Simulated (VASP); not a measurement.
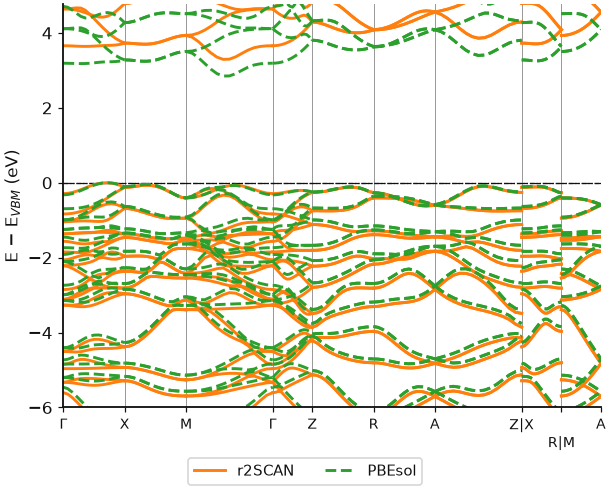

Band structures of TeO₂, space group P4_12_12 (No. 92), 12 atoms in the cell (a = 4.816 Å, c = 7.439 Å (tetragonal axes)), by two methods on the same cell. Each is counted from its own valence-band top.

Q: How do the methods compare?

A: r2SCAN gives a gap of 3.29 eV along the path and PBEsol gives a gap of 2.85 eV along the path. Over the top 3 filled bands the two differ by 0.03 eV on average.

Settings. r2SCAN: VASP PAW PBE potentials, release 64 (Te, O), no spin polarisation, no spin-orbit coupling, 4×4×4 k mesh, 520 eV cutoff, Gaussian smearing of 0.02 eV (VASP). PBEsol: VASP PAW PBE potentials, release 64 (Te, O), no spin polarisation, no spin-orbit coupling, 4×4×4 k mesh, 520 eV cutoff, Gaussian smearing of 0.02 eV (VASP).

Bands are joined in order of energy. The PAW data sets were made with another functional. Spin-orbit coupling is left out, which matters for Te. LDA, GGA and most meta-GGA functionals understate gaps. The cell was derived from a database entry in an earlier step, so it needn't be the measured one.

Wall time of the runs with 12 atoms in the input: PBEsol band structure, 7.1 min; r2SCAN band structure, 20 min. They ran on one MPI rank of Intel Xeon Platinum 8488C (Sapphire Rapids). Launch command: `mpirun -np 1 vasp_std > vasp.out`. Each time covers all that its run computed. The hosts were shared with other jobs.
